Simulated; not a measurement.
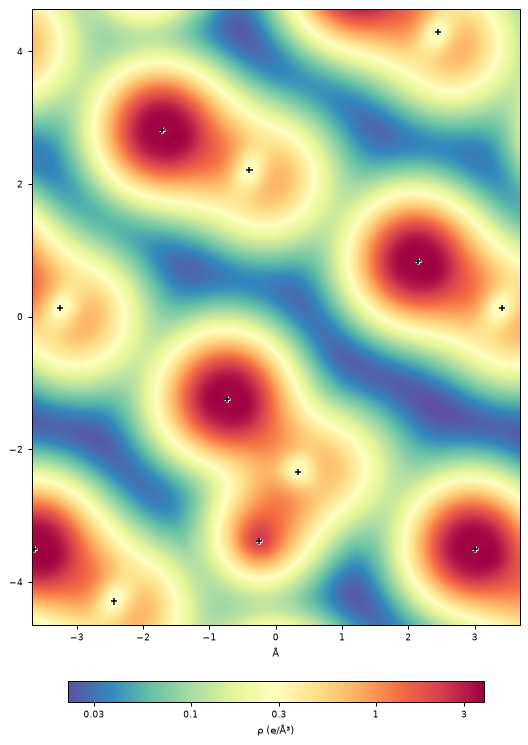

The valence charge density (pseudo) on a plane through atoms (crosses mark nuclei in the plane).

Method: DFT PBE+D3(BJ), scalar-relativistic, plane waves, PAW.

Candidates:
A. Ga₆SiP₆H₃ (slab), a = 7.70 Å, b = 7.70 Å, c = 28.23 Å, α = 90.00°, β = 90.00°, γ = 120.00°. Relaxed with some atoms or directions held in place (force components of up to 0.6 eV/Å remain).
B. B₁₆HN₁₆ (cell charge −1, with a compensating background) (cell with a defect), a = 6.66 Å, b = 6.66 Å, c = 6.66 Å, α = 97.63°, β = 97.63°, γ = 97.63°. 

Question: Which system is this?

Answer: Candidate B: B₁₆HN₁₆ on the (11̄0) plane of the calculation cell, which holds B, N and H. B–H (1.21 Å): ρ is about 1.2 e/Å³ halfway. B–N (1.44 Å): the density is about 1.8 e/Å³ at the midpoint.

Time and hardware: of two timed runs behind this (PBE+D3(BJ) relaxation; inputs of 32 to 33 atoms), the shorter took 25 s of wall time and the longer 26 min, on 4 threads of Arm Neoverse V2. The hosts were shared, so the times are rough. The program was a development build.
